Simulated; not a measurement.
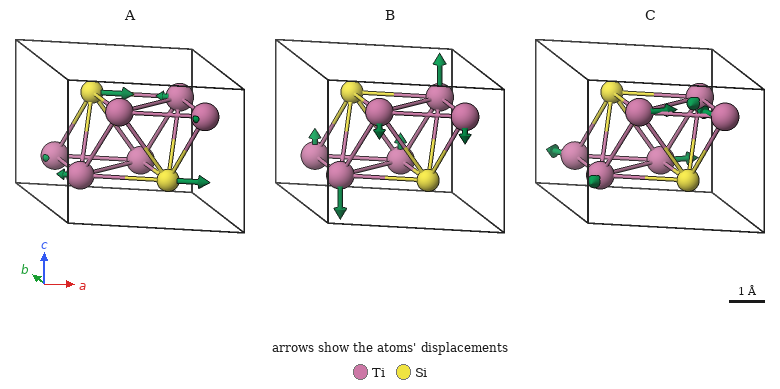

Modes of a crystal of Ti3Si relaxed at 25 GPa, space group P6₃/mmc (No. 194), at the zone centre (one member of each degenerate set). Displacements are drawn as green arrows; their common scale and sign are arbitrary. Style: ball-and-stick. Shown: the cell of the calculation, slightly off an axis.

All numbers below come from DFT LDA, scalar-relativistic, plane waves, PAW.

The frequencies depend somewhat on the k-mesh and the smearing.

### Give the symmetry species and the selection rules of each.

A is E₁u, infrared-active by symmetry (388 cm⁻¹). B is E₁g, Raman-active by symmetry (159 cm⁻¹). C is B₂u, silent by symmetry (neither infrared- nor Raman-active) (334 cm⁻¹). The crystal has a centre of inversion, so no mode is both. In a metal the free carriers screen the infrared response.

The LDA phonon run behind this took 23 min of wall time on 2 threads of AMD EPYC 7R43 (Zen 3), with a peak memory of 5 GiB. The host was shared, and the program was a development build.
